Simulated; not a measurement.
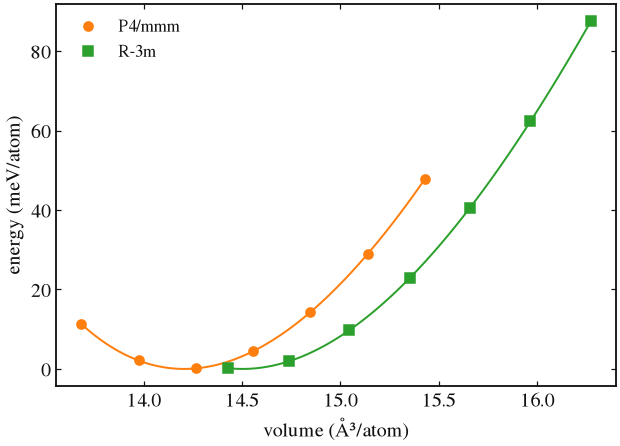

The figure shows the energy against volume, with one curve for each structure, for CuAu. Each energy curve has its own zero, so the curves don't rank the structures.

Calculation: all-electron LAPW DFT, no spin polarisation; energies at scaled volumes of the given cell, shape and fractions fixed, counted from the fit's minimum, third-order Birch-Murnaghan fit. Level: PBEsol.

occupations Fermi–Dirac; smearing width 0.05 eV; potentials all electron LAPW, scalar relativistic.

Settings that differ: P4/mmm: k mesh 9×9×7; R-3m: k mesh 11×11×11.

Tabulate the plotted points.

P4/mmm:
```tsv
volume (Å³/atom)	energy (meV/atom)
13.68	11.30
13.97	2.12
14.27	0.14
14.56	4.46
14.85	14.30
15.14	28.97
15.43	47.82
```

R-3m:
```tsv
volume (Å³/atom)	energy (meV/atom)
14.43	0.19
14.74	1.91
15.04	9.72
15.35	22.84
15.66	40.57
15.97	62.31
16.27	87.52
```

Note: spin-orbit coupling left out, heavy elements; the atomic fractions, and in a volume scan the shape, are frozen while scaling, which makes layered, chain and framework solids too stiff.

Time and hardware: of two timed runs behind this (PBEsol equation of state; inputs of 2 atoms), the shorter took 2.8 min of wall time and the longer 7.3 min, on one thread of Arm Neoverse V2 or Intel Xeon at 2.7 GHz. The hosts were shared, and the program was a development build.
